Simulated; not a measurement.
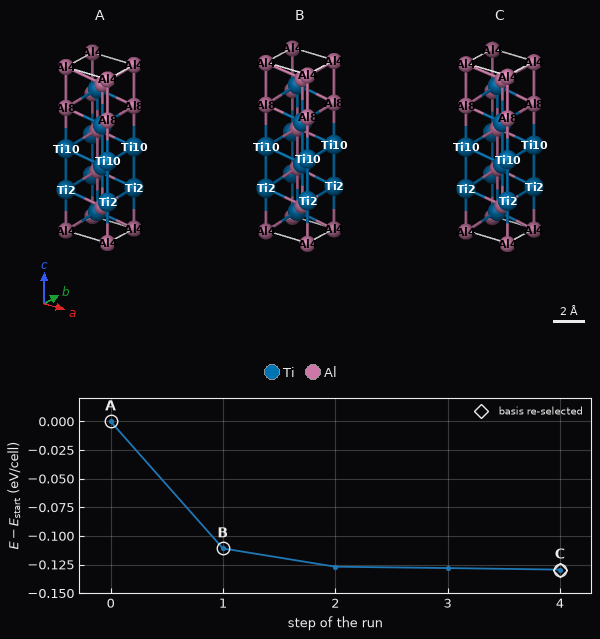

Frames of a relaxation of an interface cell of composition TiAl, marked on the history of the run. A ball-and-stick model of the cell of the calculation, seen slightly off an axis.

Case: antiphase boundary on (1 1 1), species swapped.

Theory: DFT PBE, scalar-relativistic, plane waves, PAW.

Input file:
```yaml
crystal:
  lattice:
    - [4.5061138822, 0.0, 0.0]
    - [-2.2530569411, 3.9024090943, 0.0]
    - [0.0, 0.0, 11.0376797342]
  atoms:
    - { symbol: Ti, position: [0.3333333333, 0.6666666667, 0.0833333333] }
    - { symbol: Ti, position: [1.0, 0.0, 0.25] }
    - { symbol: Ti, position: [0.6666666667, 0.3333333333, 0.4166666667] }
    - { symbol: Al, position: [0.0, 0.0, 0.0] }
    - { symbol: Al, position: [0.6666666667, 0.3333333333, 0.1666666667] }
    - { symbol: Al, position: [0.3333333333, 0.6666666667, 0.3333333333] }
    - { symbol: Al, position: [0.3333333333, 0.6666666667, 0.5833333333] }
    - { symbol: Al, position: [1.0, 0.0, 0.75] }
    - { symbol: Al, position: [0.6666666667, 0.3333333333, 0.9166666667] }
    - { symbol: Ti, position: [1.0, 1.0, 0.5] }
    - { symbol: Ti, position: [0.6666666667, 0.3333333333, 0.6666666667] }
    - { symbol: Ti, position: [0.3333333333, 0.6666666667, 0.8333333333] }
basis:
  ecutwfc: 420
kpoints:
  mp_grid: { grid: [12, 12, 3] }
hamiltonian:
  xc: pbe
scf:
  occupations: { method: gaussian, width: 0.1 }
output:
  forces: true
  stress: true
  eigenvalues: true
  populations: true
  write_density: true
  write_potential: true
  elf: true
  volumetric_format: npy
relax:
  adjacent_minimum: "off"
  f_tol: 0.02
  max_steps: 45
  cell: { fix: [a, b, alpha, beta, gamma], stress_tol: 0.1 }
```

Launched with:
```bash
dft run input.yaml --threads 2 --pin off --max-ram 5120MiB --backend cpu --events-out ev --progress --plain --runs-dir out
```

**What happens along the run?**

The largest moves relative to the cell, 0.070 Å, are those of Al4 and Al9. Al4 goes along −c. Largest moves by element: Al 0.070 Å, Ti 0.014 Å. Cell: a = b unchanged at 4.506 Å, c 11.038 → 11.290 Å (+2.3 %). Volume +2.3 %. Among the contacts that change: Al7–Ti12 2.759 → 2.899 Å, Al6–Al7 2.759 → 2.689 Å, Ti1–Ti12 2.759 → 2.803 Å, Al4–Al8 2.759 → 2.800 Å. The energy falls by 0.129 eV per cell of the calculation in 3 accepted moves (4 points after the start). The largest force component goes from 0.63 to 0.0096 eV/Å. The pressure goes from 0.99 to −1.45 GPa. At 1 point the geometry stayed and the basis and grid were re-selected for the new cell (energy shift of 1.4 meV per cell of the calculation at most each time). Energy changes below include the shifts from bases selected anew. From step 0 to 1: Al atoms move most (0.10 Å), volume +2.9 %, energy −0.111 eV per cell of the calculation. From step 1 to 4: Al atoms move most (0.03 Å), volume −0.6 %, energy −18.5 meV per cell of the calculation.

| step | E − E(0), meV/atom | largest force component, eV/Å | pressure, GPa | volume, Å³/atom | note |
| --- | --- | --- | --- | --- | --- |
| 0 | 0.00 | 0.6276 | 0.99 | 16.175 |  |
| 1 | -9.24 | 0.2441 | -2.03 | 16.647 |  |
| 2 | -10.57 | 0.0682 | -1.54 | 16.557 |  |
| 3 | -10.67 | 0.0096 | -1.46 | 16.544 |  |
| 4 | -10.78 | 0.0096 | -1.45 | 16.544 | same geometry, new basis |

Timing: the PBE cell relaxation behind this (12 atoms in its input) took 74 s (wall time) on 2 threads of Intel Xeon Platinum 8488C (Sapphire Rapids), with a peak memory of 0.85 GiB. The host was shared, so the time is rough. The program was a development build.
